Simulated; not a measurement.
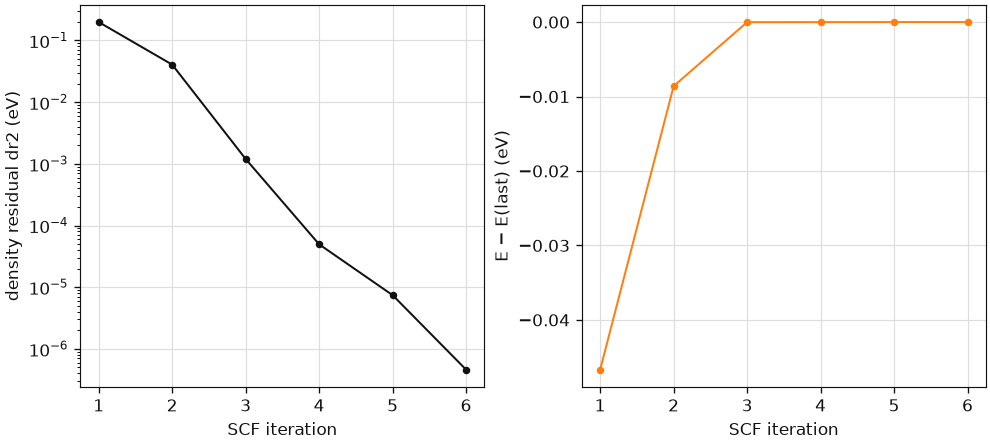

The plot shows the SCF iterations of a calculation: density residual dr2, Harris–Foulkes energy less its last value. The starting density is a sum of atomic densities corrected by a trained network.

The run: Rh (P1, 8 atoms in the cell), by the program, DFT PBEsol, scalar-relativistic, plane waves, PAW; cutoff 420 eV, 12×12×12 k-mesh, Gaussian smearing of 0.15 eV.

### Was self-consistency reached?

It was still iterating, at step 6, when the time limit ended it. The residual is still falling at the last step (down to 5 × 10⁻⁷).

Time and hardware: the PBEsol single point behind this was stopped at its time limit after 5.1 min of wall time on 2 threads of Arm Neoverse V2. Shared host; development build.
